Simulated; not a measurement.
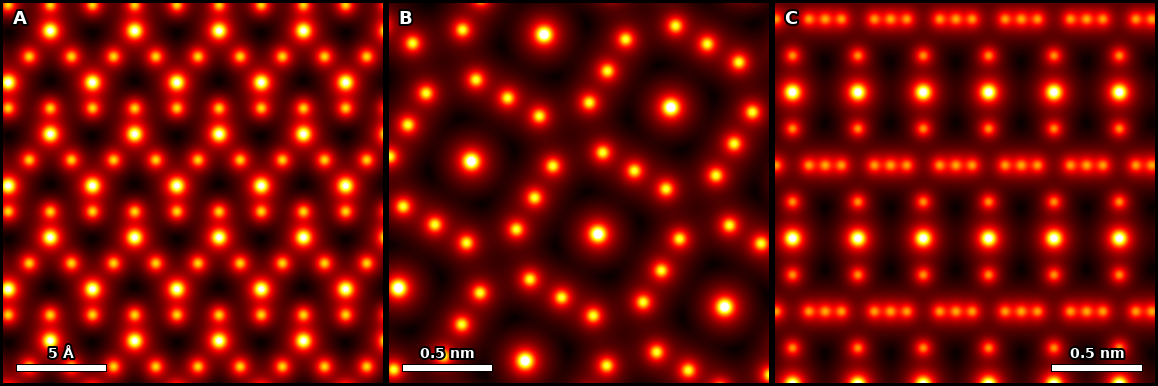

Three views of K (Pm-3n, No. 223) along different zone axes. Computed as the sum of neutral-atom potentials (tabulated electron scattering factors, B = 0.8 Å²) projected along the beam and smoothed by 0.25 Å; brighter is more positive. The display is stretched by a gamma of 0.6; percentages refer to the linear signal. Structure: coordinates from a relaxation with DFT PBEsol, scalar-relativistic, plane waves, PAW.

```
CELL_PARAMETERS angstrom
8.29086 0.00000 0.00000
0.00000 8.29086 0.00000
0.00000 0.00000 8.29086
ATOMIC_POSITIONS crystal
K 0.00000 0.00000 0.00000
K 0.50000 0.25000 0.00000
K 0.50000 0.75000 0.00000
K 0.00000 0.50000 0.25000
K 0.25000 0.00000 0.50000
K 0.75000 0.00000 0.50000
K 0.50000 0.50000 0.50000
K 0.00000 0.50000 0.75000
```

**Match the panels to the zone axes [001], [210] and [211].**

A is [211]: projected cell 4.79 × 5.86 Å, 90°, plane group p2mg. B is [001]: projected cell 8.29 × 8.29 Å, 90°, plane group p4mm. C is [210]: projected cell 3.71 × 8.29 Å, 90°, plane group p2mm.

The PBEsol cell relaxation behind this (8 atoms in its input) took 2.4 min on one thread (processor not recorded). The program was a development build.
